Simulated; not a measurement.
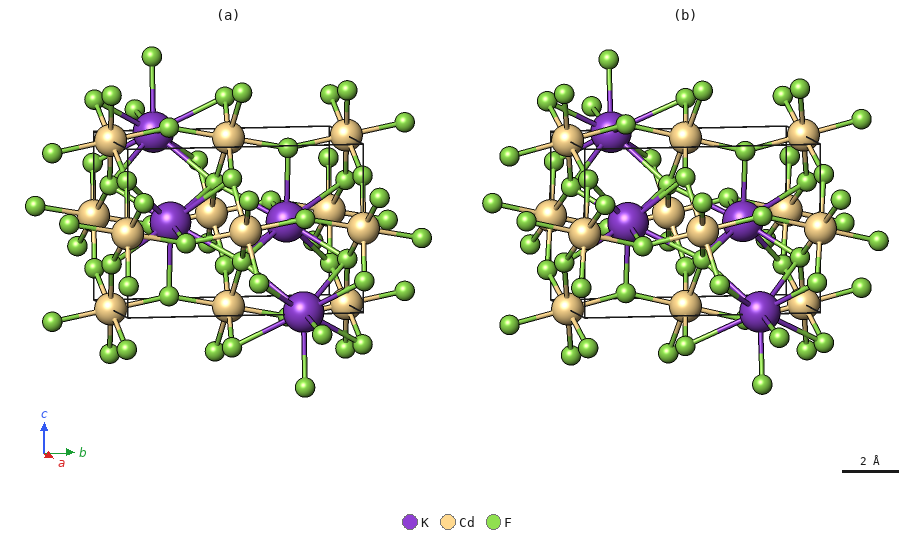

The structure of solid KCdF$_{3}$ (set up in Pnma) before (left) and after (right) a relaxation, at one scale.

A ball-and-stick model of the cell of the calculation, seen slightly off an axis.

All numbers below come from DFT, PBE, plane-wave PAW, default files, scalar-relativistic. Settings: plane-wave cutoff 420 eV; k-point mesh 4 × 3 × 4; occupations fermi dirac; smearing width 0.02 eV; no spin polarisation; atoms relaxed in a fixed cell; force threshold 0.02 eV/Å; at most 60 steps.

Q: Summarise the run.

A: The largest moves, 0.17 Å, are those of F atoms. Largest moves by element: F 0.17 Å, K 0.10 Å. Cd stays in place. The cell stays as it was. Among the contacts that change: F–K 3.359 → 3.510 Å, F–K 2.814 → 2.698 Å, F–K 2.718 → 2.617 Å, F–K 3.031 → 2.954 Å. Bond angles that change, for instance: Cd–F–Cd 158.6° → 150.8°, K–F–K 165.6° → 159.2°, K–F–K 105.2° → 111.1°. The space group stays Pnma (No. 62). After 3 accepted moves (4 points after the start) the energy has fallen by 10.3 meV per atom. Largest force component: 0.2 eV/Å at the start, 0.0089 eV/Å at the end. 1 step only repeated the SCF at the same geometry.

Cost: the run behind this (20 atoms in its input) needed 3.5 min of wall time on one thread of Arm Neoverse V1. Command: `dft run input.yaml --threads 1 --pin off --max-ram 3072MiB --backend cpu --events-out ev --progress --plain --runs-dir out`. The host was shared with other jobs. The program was a development build.
